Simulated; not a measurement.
System: SrO, space group P6_3/mmc (No. 194).

Starting cell:
```
CELL_PARAMETERS angstrom
4.23562 0.00000 0.00000
-2.11781 3.66815 0.00000
0.00000 0.00000 5.10958
ATOMIC_POSITIONS crystal
Sr 0.33333 0.66667 0.93750
Sr 0.66667 0.33333 0.43750
O 0.33333 0.66667 0.43750
O 0.66667 0.33333 0.93750
```

How it was computed, with an electronic-structure code: Born effective charges by linear response at the zone centre, in units of the proton charge, Cartesian axes of the given cell; DFT, PBEsol, plane waves, PAW. Level: PBEsol, no spin polarisation.

- periodic directions: 3
- potentials: PAW
- wave cutoff: 420 eV
- k mesh: 6×6×4

Describe the result: the mean Born effective charge of each atom. The cases: Sr 1; Sr 2; O 1; O 2.

All are equal in size, 2.21 e, and the charges add up to 0.00 e. Sr 1, Sr 2, O 1 and O 2 are equally anisotropic; for Sr 1: its diagonal components run from 2.11 to 2.42 e. The Born charge xx, in e, is 2.109 for Sr 1, 2.109 for Sr 2, −2.109 for O 1 and −2.109 for O 2. The Born charge zz, in e, is 2.425 for Sr 1, 2.425 for Sr 2, −2.425 for O 1 and −2.425 for O 2.

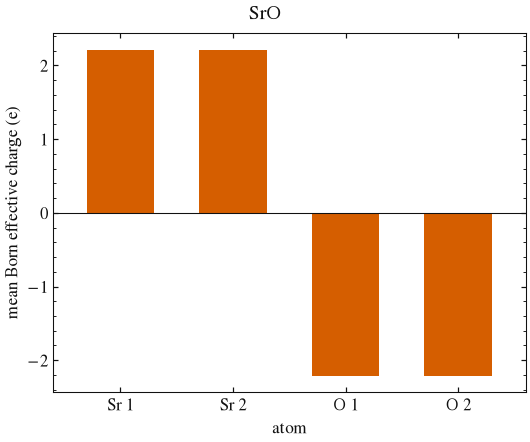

Keep in mind: response not fully shown to be converged on the k mesh.

Timing: the PBEsol phonon run behind this took 53 s on 2 threads of Arm Neoverse V1, with a peak memory of 0.63 GiB. Command: `dft run input.yaml --threads 2 --pin off --max-ram 2211MiB --backend cpu --events-out ev --progress --plain --runs-dir out`. The host was shared, so the time is rough. The program was a development build.
